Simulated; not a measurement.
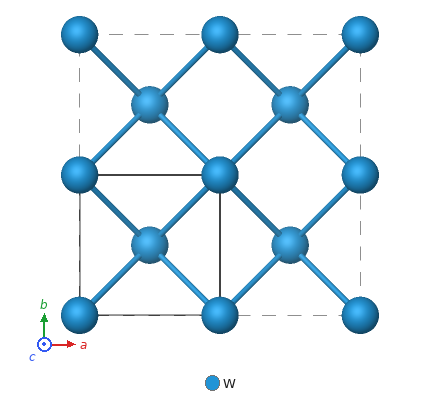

W (Im-3m, No. 229): the geometry relaxed with DFT PBEsol, scalar-relativistic, plane waves, PAW.

```cif
data_structure
_symmetry_space_group_name_H-M 'Im-3m'
_symmetry_Int_Tables_number 229
_cell_length_a 3.1542
_cell_length_b 3.1542
_cell_length_c 3.1542
_cell_angle_alpha 90.000
_cell_angle_beta 90.000
_cell_angle_gamma 90.000
_cell_volume 31.38
loop_
_atom_site_label
_atom_site_type_symbol
_atom_site_symmetry_multiplicity
_atom_site_Wyckoff_symbol
_atom_site_fract_x
_atom_site_fract_y
_atom_site_fract_z
_atom_site_occupancy
W1 W 2 a 0.00000 0.00000 0.00000 1
```

What will a projected-potential map along [001] show? Computed as the sum of neutral-atom potentials (tabulated electron scattering factors, B = 0.5 Å²) projected along the beam and smoothed by 0.25 Å; brighter is more positive. The display is stretched by a gamma of 0.6; percentages refer to the linear signal.

Answer. The columns repeat on a square net with a repeat of 2.23 Å (plane group p4mm). All columns are alike (W). The shortest distance between visible columns is 2.23 Å in projection. Along the beam the structure repeats every 3.15 Å (by the cell; the image doesn't show it).

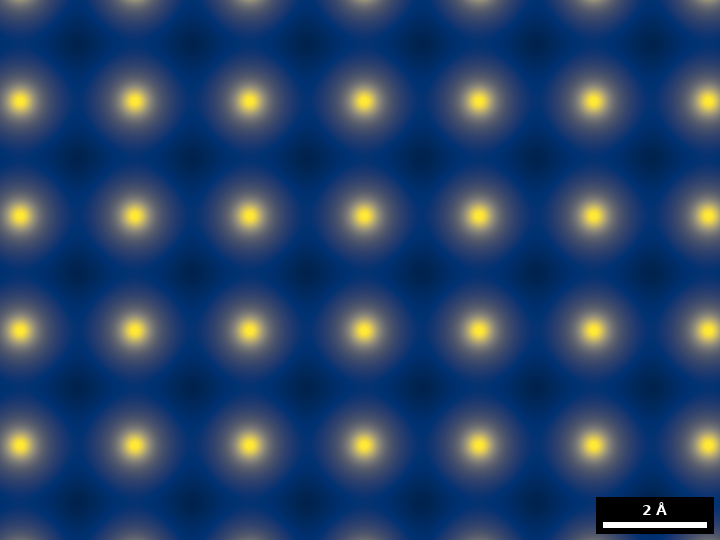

The simulated image.

Timing: the PBEsol cell relaxation behind this took 15 s on one thread (processor not recorded). The program was a development build.
